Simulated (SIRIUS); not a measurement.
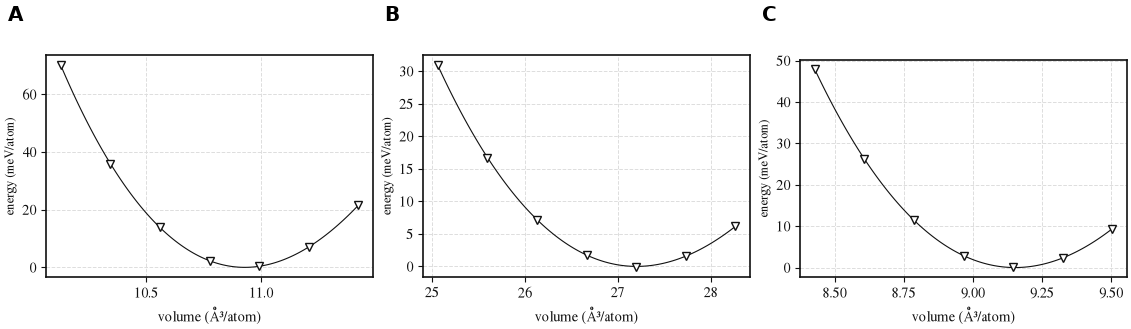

Each panel shows the energy against volume for one of these solids: BN, P6_3/mmc (No. 194); PbS, Cmcm (No. 63); TaN, P-6m2 (No. 187).

Method: all-electron LAPW DFT, no spin polarisation; energies at scaled volumes of the given cell, shape and fractions fixed, counted from the fit's minimum, third-order Birch-Murnaghan fit (SIRIUS 7.12.0). Level: PBE.

### Match the panels to the solids.

A is TaN (energy from 0.38 meV/atom to 69.92 meV/atom, V0 10.93 Å³/atom, B0 334 GPa); B is PbS (energy from −0.08 meV/atom to 30.88 meV/atom, V0 27.2 Å³/atom, B0 50.8 GPa); C is BN (energy from 0.01 meV/atom to 47.84 meV/atom, V0 9.153 Å³/atom, B0 236 GPa).

For BN, limits of the calculation: the atomic fractions, and in a volume scan the shape, are frozen while scaling, which makes layered, chain and framework solids too stiff.

For PbS, limits of the calculation: spin-orbit coupling left out, heavy elements; the atomic fractions, and in a volume scan the shape, are frozen while scaling, which makes layered, chain and framework solids too stiff.

For TaN, limits of the calculation: the atomic fractions, and in a volume scan the shape, are frozen while scaling, which makes layered, chain and framework solids too stiff.

Run times: 3 timed runs behind this (PBE equation of state; inputs of 2 to 4 atoms) needed 15 to 48 min of wall time each, on 1 to 2 threads of Arm Neoverse V1. The hosts were shared, so the times are rough.
